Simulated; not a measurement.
A series of calculations on MoSe$_{2}$

**1. Relaxation**

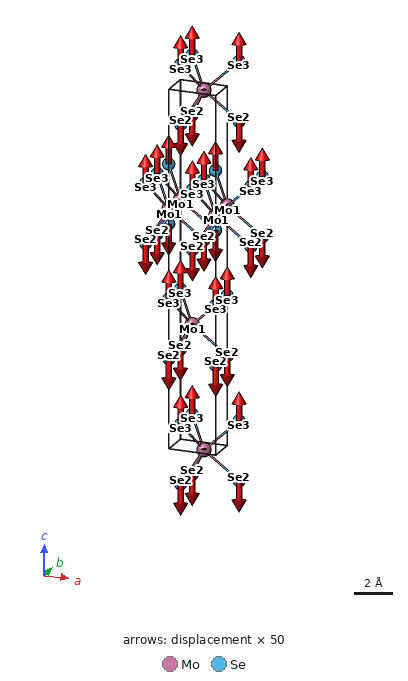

This is a relaxation of a crystal of MoSe$_{2}$ (set up in R3m) (coarse preliminary run). The starting structure is drawn; red arrows show the displacements (the part carried along by the change of the cell is left out), 50 times their true length.

The picture is a ball-and-stick view of the conventional cell (3 times the calculation's cell), seen slightly off an axis. Lengths and directions refer to the drawn axes.

All numbers below come from DFT PBEsol, scalar-relativistic, plane waves, PAW. Settings: plane-wave cutoff 420 eV; k-point mesh 6 × 6 × 6; occupations gaussian; smearing width 0.1 eV; no spin polarisation; cell and atoms relaxed; force threshold 0.05 eV/Å; at most 80 steps.

Which element moves most?

Answer. Selenium: up to 0.035 Å, against 0.003 Å for molybdenum.

What happened in the run?

Answer. The energy falls by 35.5 meV per cell of the calculation in 2 accepted moves (4 points after the start). The largest force component goes from 0.82 to 0.0063 eV/Å. Pressure: 2.88 GPa at the start and 0.01 GPa at the end. The line search rejected the trial step at point 1 of the run, counted from 0. At 1 point the geometry stayed and the basis and grid were re-selected for the new cell (energy shift of less than 0.05 meV per cell of the calculation at most each time). Se2 moves most relative to the cell: 0.035 Å along −c. By element the largest moves are Se 0.035 Å, Mo 0.003 Å. Cell: a = b 3.292 → 3.272 Å (−0.6 %), c 19.392 → 19.596 Å (+1.0 %). Volume −0.2 %. Among the contacts that change: Mo1–Se2 2.491 → 2.517 Å. Among the angles between lasting bonds that change: Se2–Mo1–Se3 80.6° → 82.7°. The space group stays R3m (No. 160). Cost: 7.4 s on 4 threads of Arm Neoverse V2, on a shared host, peak memory 0.38 GiB.

**2. Relaxation**

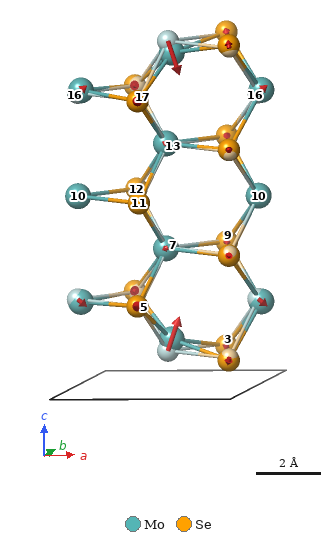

A relaxation of a slab of composition MoSe2 (cut from the R3m phase). The starting structure is drawn faded, the final one solid; red arrows show the displacements, 3 times their true length.

The picture is a ball-and-stick view of the cell of the calculation, outlined in the plane, without the vacuum (origin shifted), seen slightly off an axis.

Case: (1 1 0) slab, atoms relaxed. The slab is the (1 1 0) face of MoSe2.

The calculation used an electronic-structure code, DFT PBEsol, scalar-relativistic, plane waves, PAW. Set-up: plane-wave cutoff 420 eV; k-point mesh 5 × 4 × 1; occupations gaussian; smearing width 0.05 eV; no spin polarisation; dipole correction; atoms relaxed in a fixed cell; force threshold 0.02 eV/Å; at most 60 steps.

### Which element moves most?

Molybdenum: up to 0.39 Å, against 0.13 Å for selenium.

### What happened in the run?

The energy falls by 0.813 eV per cell of the calculation in 6 geometry steps. The largest force component goes from 1.9 to 0.02 eV/Å. The largest moves relative to the layer's centre, 0.39 Å, are those of Mo atoms. Largest moves by element: Mo 0.39 Å, Se 0.13 Å. The cell doesn't change. Among the contacts that change: Mo–Mo 3.272 → 2.884 Å, Mo–Mo 3.272 → 3.053 Å, Mo–Se 2.516 → 2.430 Å, Mo–Se 2.517 → 2.567 Å. Among the angles between lasting bonds that change: Se–Mo–Se 135.9° → 154.7°, Mo–Se–Mo 81.1° → 69.8°, Se–Mo–Se 82.7° → 92.5°.

**3. A change**

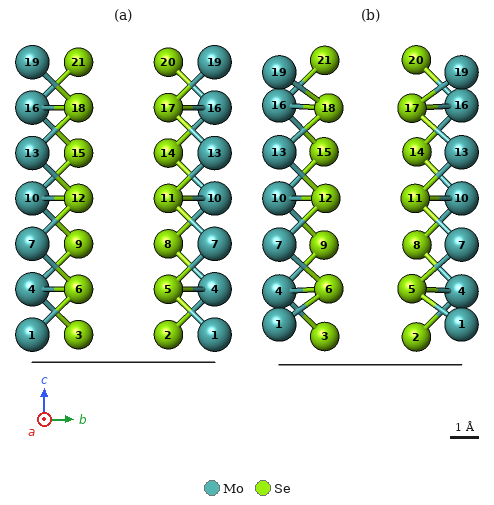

Left: a (1 1 0) slab of MoSe2 as cut from the relaxed bulk. Right: the same structure after one change, at the same scale. A ball-and-stick model of the cell of the calculation, outlined in the plane, without the vacuum, seen along the a axis.

Method: DFT PBEsol, scalar-relativistic, plane waves, PAW. Settings: plane-wave cutoff 420 eV; occupations gaussian; no spin polarisation. The k-mesh is chosen for each cell (12×12×12, 5×4×1). Smearing widths differ between the runs.

The atoms of the slab are relaxed at the bulk's in-plane cell.

What does the change do?

The surface energy (mean of the two faces) falls from 1.95 to 1.78 J/m². The top spacing, between the MoSe2 and MoSe2 planes, goes from 1.64 to 1.55 Å (−5.3 %), the bottom one (MoSe2 to MoSe2) from 1.64 to 1.55 Å (−5.3 %). The top plane rumples by 0.45 Å. The lattice vectors keep their values. The largest moves relative to the layer's centre, 0.39 Å, are those of Mo1 and Mo19. Mo19 goes at 18° to the normal (−c side). Largest moves by element: Mo 0.39 Å, Se 0.13 Å. Near-neighbour distances before and after: Mo–Se 2.517 → 2.430 to 2.567 Å.
